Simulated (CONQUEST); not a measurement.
# Energy of Tc along an even scaling of the cell

System: Tc (P6₃/mmc, 4 atoms in the cell).
Method: Kohn-Sham DFT of a periodic cell, PBE, PseudoDojo NC PBE, no spin polarisation (CONQUEST 1.3).

The 7 runs differ only in the geometry, by an even scaling of the cell at fixed fractional positions. The structure derives from an entry of the Crystallography Open Database.

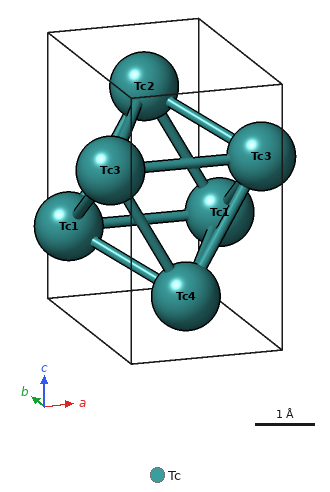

Figure 1. The structure of run 4 (ball-and-stick view of the cell of the calculation, seen slightly off an axis; atoms are numbered from 1 in the order of the input).

**Input of run 4**
```
IO.Title Tc
IO.Coordinates coords.dat
IO.FractionalAtomicCoords T
IO.Iprint 2
IO.Iprint_init 1
General.NumberOfSpecies 1
General.PseudopotentialType hamann
AtomMove.TypeOfRun static
AtomMove.FullStress T
Grid.PointsAlongX 32
Grid.PointsAlongY 48
Grid.PointsAlongZ 48
DM.SolutionMethod diagon
Diag.MPMesh T
Diag.GammaCentred T
Diag.MPMeshX 6
Diag.MPMeshY 4
Diag.MPMeshZ 4
Diag.kT 0.00183747
minE.SCTolerance 1e-6
SC.MaxIters 100
IO.AtomChargeOutput T
%block ChemicalSpeciesLabel
1 98.910 Tc
%endblock
```

Command:
```bash
Conquest
```

Lattice vectors (Å) and fractional positions of run 4:
```
   2.740000    0.000000    0.000000
   0.000000    4.398000    0.000000
   0.000000    0.000000    4.745819
Tc  0.000000  0.750000  0.333333
Tc  0.500000  0.750000  0.833333
Tc  0.000000  0.250000  0.666667
Tc  0.500000  0.250000  0.166667
```

Run 6 has the same physical settings and fractional positions; its lattice vectors (Å) are:
```
   2.776057    0.000000    0.000000
   0.000000    4.455875    0.000000
   0.000000    0.000000    4.808271
```

**Results, with one run withheld**

| run | volume per atom (Å³) | free energy per atom, from the lowest run given (meV) | pressure (GPa) |
| --- | --- | --- | --- |
| 1 | 13.440 | 123.86 | 33.64 |
| 2 | 13.726 | 72.13 | 24.54 |
| 3 | 14.011 | 35.37 | 16.88 |
| 4 | 14.297 | 11.57 | 9.74 |
| 5 | 14.583 | 0.00 | 3.36 |
| 6 | 14.869 | ? | ? |
| 7 | 15.155 | 8.55 | −7.45 |

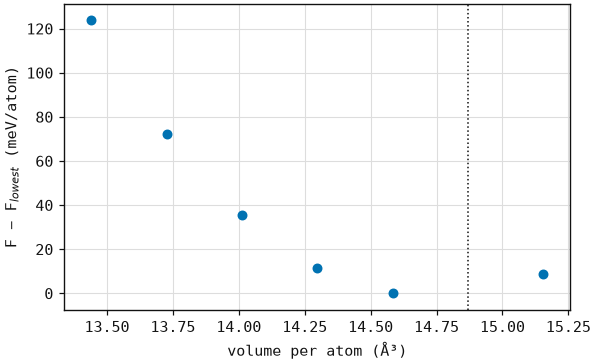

Figure 2. Free energy per atom of the runs given; the dotted line marks run 6.

What should run 6 give?

A cubic polynomial in V^(−2/3) (the Birch–Murnaghan form), fitted to the 6 runs given, misses them by at most 0.06 meV per atom. With x = V^(−2/3) − 0.17066 Å⁻², it reads F = 19.456 + 9727.2 x + 1.12e+06 x² + 1.1344e+05 x³ (meV per atom). At run 6 it gives −0.69 meV per atom, and the run itself gives −0.59. The slope of the fit gives a pressure −dF/dV of −2.49 GPa there, and the run prints −2.61 GPa. The two needn't agree exactly: the fit is approximate, and the printed stress carries an error of its own. The fit has its minimum at 14.744 Å³ per atom, where V d²F/dV² gives 299 GPa. Cell shape and fractional positions are held, so this is the stiffness under even scaling; the relaxed bulk modulus wasn't computed.

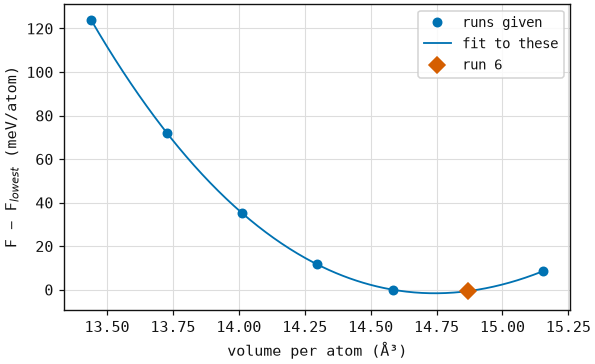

Figure 3. The fit and the withheld run.

**Some lines of the output (run 6)**
```
[...]
          DFT Total Energy                 :      -339.323198626437716 Ha
          Free Energy (E-TS)               :      -339.342165956810277 Ha
          DFT Total Energy                 :      -339.340805597725307 Ha
          Free Energy (E-TS)               :      -339.342155817117998 Ha
          DFT Total Energy                 :      -339.340832809978906 Ha
          Free Energy (E-TS)               :      -339.342160827359407 Ha
          DFT Total Energy                 :      -339.340836776170534 Ha
          Free Energy (E-TS)               :      -339.342160941894917 Ha
          DFT Total Energy                 :      -339.340836400227431 Ha
          Free Energy (E-TS)               :      -339.342161322960408 Ha
          DFT Total Energy                 :      -339.340836762356332 Ha
      | Free Energy as E-TS      =      -339.342161322960408 Ha
      |* DFT total energy        =      -339.340836762356332 Ha
    force: Average pressure:     -2.60928300 GPa
```

Notes: With a small basis of atomic orbitals these values can differ much from converged plane-wave results.

Timing: 7 timed runs behind this (PBE equation of state) needed 47 to 63 s of wall time each (median 56 s), on one thread of AMD EPYC 9R45 (Zen 5). The hosts were shared with other jobs.
